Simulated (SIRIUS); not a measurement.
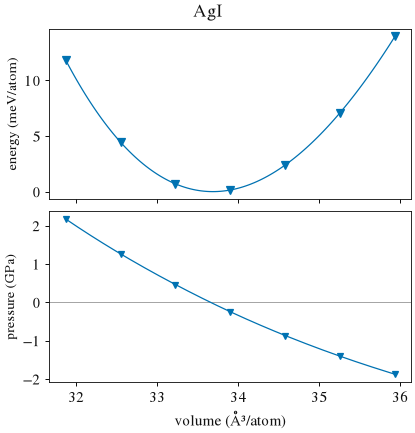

Plotted: energy and pressure against volume for AgI, space group F-43m (No. 216).

Cell as given: a = 4.577 Å, b = 4.577 Å, c = 4.577 Å, α = 60.00°, β = 60.00°, γ = 60.00°; 2 atoms.

Computed with SIRIUS 7.10.0: plane-wave DFT, no spin polarisation; energies at scaled volumes of the given cell, shape and fractions fixed, counted from the fit's minimum, third-order Birch-Murnaghan fit. Level: PBEsol.

k mesh 7×7×7; occupations Fermi–Dirac; smearing width 0.05 eV; potentials dojo sr pbesol 0.4.1 standard; wave cutoff 1127 eV; density cutoff 4507 eV.

Q: What equilibrium volume and bulk modulus follow from the curve?

A: A third-order Birch–Murnaghan fit gives V0 = 33.69 Å³/atom, B0 = 34.2 GPa and B′ = 5.5.

Q: How does the pressure vary with volume?

A: It falls from 2.17 GPa at volume 31.87 Å³/atom to −1.88 GPa at 35.94 Å³/atom, and changes sign near 33.66 Å³/atom.

The PBEsol equation of state behind this (2 atoms in its input) took 5.5 min on one thread of Arm Neoverse V2. The host was shared, so the time is rough.
